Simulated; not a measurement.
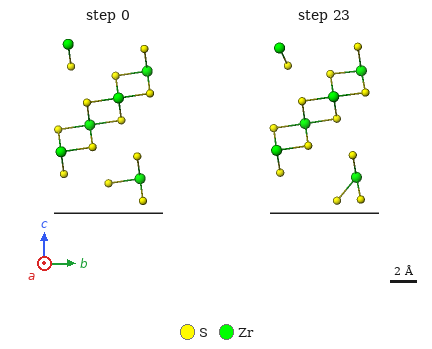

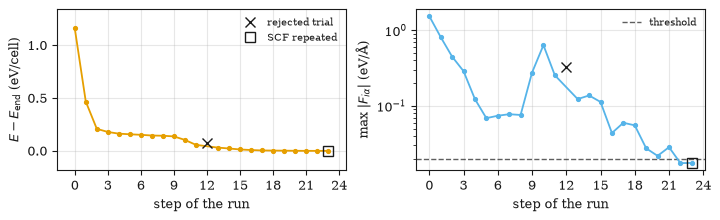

First and last geometry of a relaxation of a slab of composition ZrS2 (cut from the P-3m1 phase), with the history of the run. A ball-and-stick model of the 2 × 1 repeat of the cell, outlined in the plane, without the vacuum (origin shifted), seen along the a axis.

Case: (1 0 2) slab, atoms relaxed. The slab is the (1 0 2) face of ZrS2.

The calculation used DFT PBEsol, scalar-relativistic, plane waves, PAW. Set-up: plane-wave cutoff 420 eV; k-point mesh 7 × 3 × 1; occupations gaussian; smearing width 0.05 eV; no spin polarisation; dipole correction; atoms relaxed in a fixed cell; force threshold 0.02 eV/Å; at most 60 steps.

Q: Did the run converge, and what did it change?

A: It converged. The energy falls by 1.160 eV per cell of the calculation in 21 accepted moves (23 points after the start). Largest force component: 1.5 eV/Å at the start, 0.018 eV/Å at the end. The line search rejected the trial step at point 12 of the run, counted from 0. 1 step only repeated the SCF at the same geometry. The largest move relative to the layer's centre is that of an S atom, 1.71 Å at 36° to the normal (−c side). By element the largest moves are S 1.71 Å, Zr 0.48 Å. The cell doesn't change. Among the contacts that change: S–S 3.582 → 2.628 Å, Zr–Zr 3.627 → 3.298 Å, S–Zr 2.549 → 2.768 Å, S–Zr 2.549 → 2.355 Å. Bond angles that change, for instance: S–Zr–S 180.0° → 138.0°, S–Zr–S 90.7° → 117.4°, S–Zr–S 89.3° → 63.5°. The run may lie on a higher electronic state than the lowest, so the end point isn't shown to be the ground-state structure. Cost: 11 min on 2 threads of Intel(R) Xeon(R) 6975P-C (Granite Rapids), on a shared host, peak memory 1.5 GiB.

```
step  E − E(0), meV/atom  largest force component, eV/Å                         note
   0                0.00                         1.5458                             
   1              -38.52                         0.8155                             
   2              -52.85                         0.4493                             
   3              -54.50                         0.2887                             
   4              -55.40                         0.1229                             
   5              -55.72                         0.0687                             
   6              -56.00                         0.0741                             
   7              -56.37                         0.0776                             
   8              -56.48                         0.0758                             
   9              -56.84                         0.2755                             
  10              -58.69                         0.6374                             
  11              -61.29                         0.2542                             
  12              -60.44                         0.3286                     rejected
  13              -62.73                         0.1231                             
  14              -63.19                         0.1374                             
  15              -63.71                         0.1127                             
  16              -64.00                         0.0437                             
  17              -64.23                         0.0598                             
  18              -64.29                         0.0552                             
  19              -64.34                         0.0274                             
  20              -64.40                         0.0218                             
  21              -64.44                         0.0284                             
  22              -64.45                         0.0175                             
  23              -64.45                         0.0175  same geometry, SCF repeated
```
